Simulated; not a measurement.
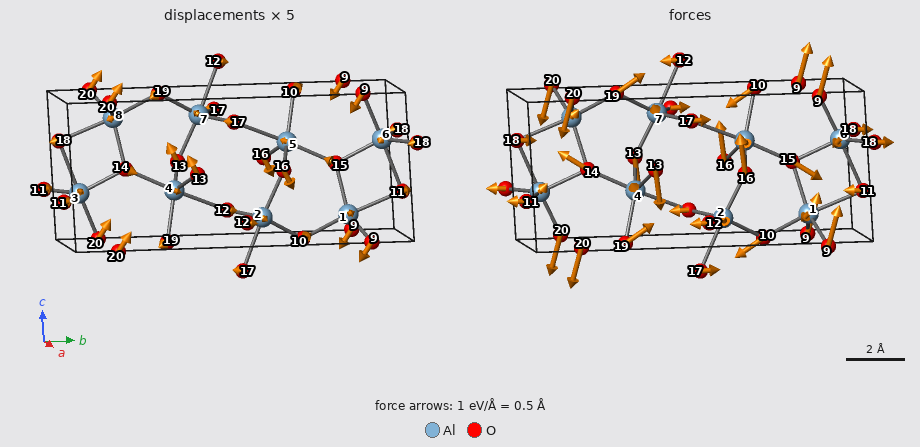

Left: crystalline Al$_{2}$O$_{3}$ (set up in P2_1/c) in its unrelaxed database cell, with orange arrows for the displacements applied to it (without the part that the change of the cell carries along). Right: the displaced structure with the computed forces. Besides, the cell is strained by +3.3 % roughly along a, +0.9 % along c, −0.5 % along b (volume +3.7 %). Style: ball-and-stick. Shown: the cell of the calculation, slightly off an axis.

Theory: DFT PBE, scalar-relativistic, plane waves, PAW. (plane-wave cutoff 420 eV; k-point mesh 8 × 2 × 6; occupations gaussian; smearing width 0.02 eV; no spin polarisation)

Question: Where do the forces point?

Answer: Atoms are displaced by up to 0.17 Å (root mean square over those that move 0.10 Å) relative to the cell: Al1 0.05 Å roughly along [0 1 1], O20 0.17 Å roughly along [3 1 3]. No relaxation follows. Energy change: +85.0 meV per atom. Pressure: 7.0 GPa before, 0.4 GPa after. The principal stresses (compression positive) are −5.4 GPa along a and 3.3 GPa across it. The largest forces, 3.2 eV/Å, act on O9, O13, O16 and O20; on O9 it points roughly along [1 0 1]. The forces mostly point back along the displacements (cosine −0.84). The gap on the k-mesh: 4.46 eV before, 3.79 eV after. Some distances before and after: Al–O 1.804 → 1.721 to 1.925 Å, Al–O 1.826 → 1.834 to 1.894 Å, Al–O 1.864 → 1.823 Å, Al–O 1.977 → 2.002 Å. The space group stays P2_1/c (No. 14).

Run times: two timed runs behind this (PBE single point; inputs of 20 atoms) took 11 s of wall time each, on 4 threads of Arm Neoverse V2. Launch command: `dft run input.yaml --threads 4 --pin off --max-ram 7168MiB --backend cpu --events-out ev --progress --plain --runs-dir out`. The hosts were shared, so the times are rough. The program was a development build.
